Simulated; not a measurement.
Si48O: several calculations on one system

### Relaxation

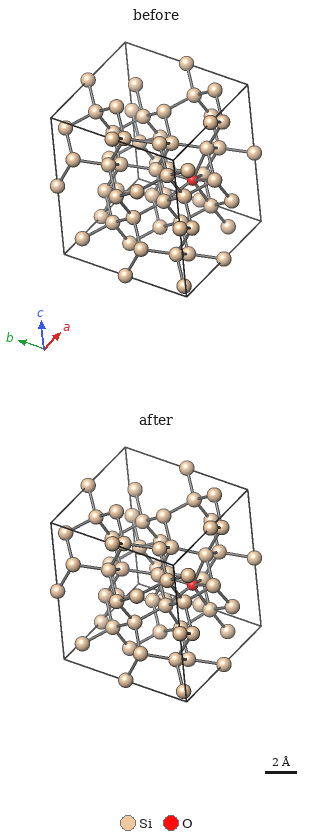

The structure of a defect cell of composition Si₄₈O (coarse preliminary run) before (top) and after (bottom) a relaxation, at one scale.

Style: ball-and-stick. Shown: the cell of the calculation (origin shifted), from a free direction.

Case: O interstitial, charge +0, atoms relaxed at the host's cell.

These are results of DFT PBE, scalar-relativistic, plane waves, PAW, not measurements. Settings: plane-wave cutoff 420 eV; k-point mesh 1 × 1 × 1; occupations gaussian; smearing width 0.02 eV; no spin polarisation; atoms relaxed in a fixed cell; force threshold 0.025 eV/Å; at most 45 steps.

Summarise the run.

Over 4 geometry steps the energy falls by 0.493 eV per cell of the calculation. The largest force component goes from 0.9 to 0.0051 eV/Å. The largest moves, 0.15 Å, are those of Si atoms. O stays in place. The lattice vectors keep their values. Near-neighbour distances that change, for instance: O–Si 2.522 → 2.374 Å, Si–Si 2.381 → 2.298 Å, Si–Si 2.363 → 2.436 Å, Si–Si 2.381 → 2.354 Å. Among the angles between lasting bonds that change: Si–Si–Si 109.1° → 100.0°, Si–Si–Si 109.1° → 104.1°, Si–Si–Si 109.8° → 113.6°.

Limits of the set-up: the k-point mesh may be coarse for a cell with partly filled bands.

### Relaxation

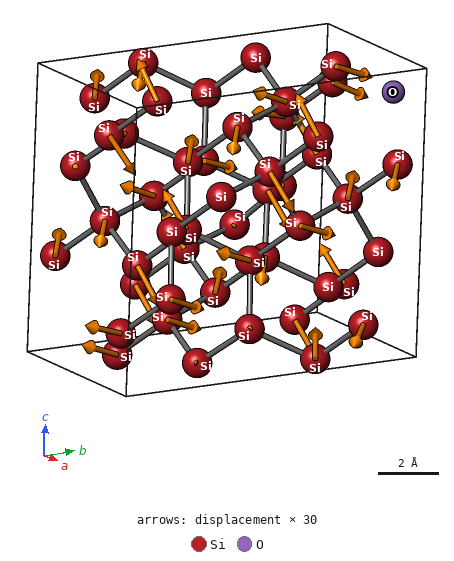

This is a relaxation of a defect cell of composition Si48O (cell charge −1) (coarse preliminary run). The starting structure is drawn; orange arrows show the displacements, 30 times their true length.

Style: ball-and-stick. Shown: the cell of the calculation, slightly off an axis.

Case: O interstitial, charge -1, atoms relaxed at the host's cell.

Theory: DFT PBE, scalar-relativistic, plane waves, PAW. (plane-wave cutoff 420 eV; k-point mesh 1 × 1 × 1; occupations gaussian; smearing width 0.02 eV; collinear spin; atoms relaxed in a fixed cell; force threshold 0.025 eV/Å; at most 45 steps)

What did the optimiser do to the structure, and how much energy did it gain?

Answer. Over 6 accepted moves (9 points after the start) the energy falls by 37.2 meV per cell of the calculation. The largest force component goes from 0.15 to 0.0042 eV/Å. The line search rejected the trial steps at points 4, 6, 8 of the run, counted from 0. The forces were under the threshold at step 2 (counted from 0), but the run went on from there. The largest moves, 0.056 Å, are those of Si atoms. O stays in place. The cell doesn't change. Some distances before and after: Si–Si 2.373 → 2.383 Å, Si–Si 2.354 → 2.364 Å, Si–Si 2.298 → 2.307 Å, O–Si 2.374 → 2.383 Å. Among the angles between lasting bonds that change: Si–Si–Si 112.6° → 110.0°, Si–Si–Si 104.4° → 106.8°, Si–Si–Si 108.9° → 111.4°. The program noted that the starting moments weren't kept.

Limits of the set-up: the k-point mesh may be coarse for a cell with partly filled bands; the cell is charged, on a uniform background, and energies carry no finite-size correction.

### Defect

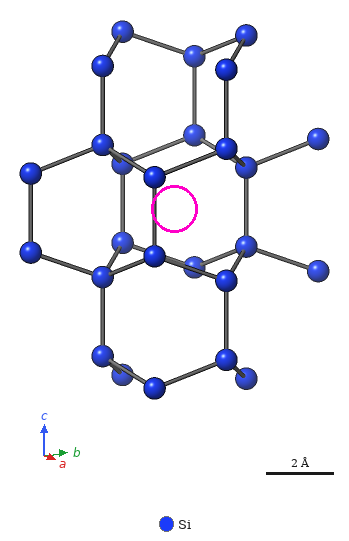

Perfect Si. A ball-and-stick model of the atoms within 6.0 Å of one point, in a slice 5.0 Å thick across the line of sight, seen slightly off an axis.

These are results of an electronic-structure code, DFT PBE, scalar-relativistic, plane waves, PAW, not measurements. Settings: plane-wave cutoff 420 eV; k-point mesh 1 × 1 × 1; occupations gaussian; smearing width 0.02 eV; collinear spin. The cell is small and the k-mesh coarse, so the numbers are rough. A uniform background neutralises the charged cell. The axes drawn are those of the host's conventional cell.

An extra oxygen atom is put between the host's atoms (an interstitial) at the ringed place, in charge state +1. The supercell has 48 sites, and the atoms are relaxed at the host's cell.

How do the neighbours respond?

The O atom starts at a place that has, in the undisturbed host, about 12 Si at 2.52 to 2.99 Å around it and ends with 6 Si at 2.36 Å. Of the host's atoms, a silicon atom moves furthest from its site, by 0.17 Å.

The relaxed defect, seen from the same direction:

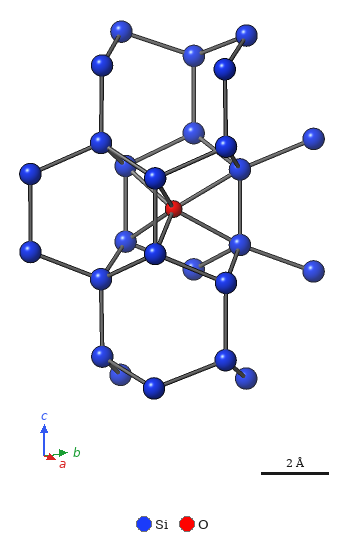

Wall-clock times, where recorded: PBE single point (48 atoms), 3.2 s on 4 threads of Arm Neoverse V1; PBE relaxation (3 runs, 49 atoms), 33 s to 2.1 min each on 4 threads of Arm Neoverse N1. Launch command: `dft run input.yaml --threads 4 --pin off --max-ram 8192MiB --backend cpu --events-out ev --progress --plain --runs-dir out`. The times give a sense of scale, and aren't a controlled comparison. The machines were shared, so the times are rough. The program was a development build.
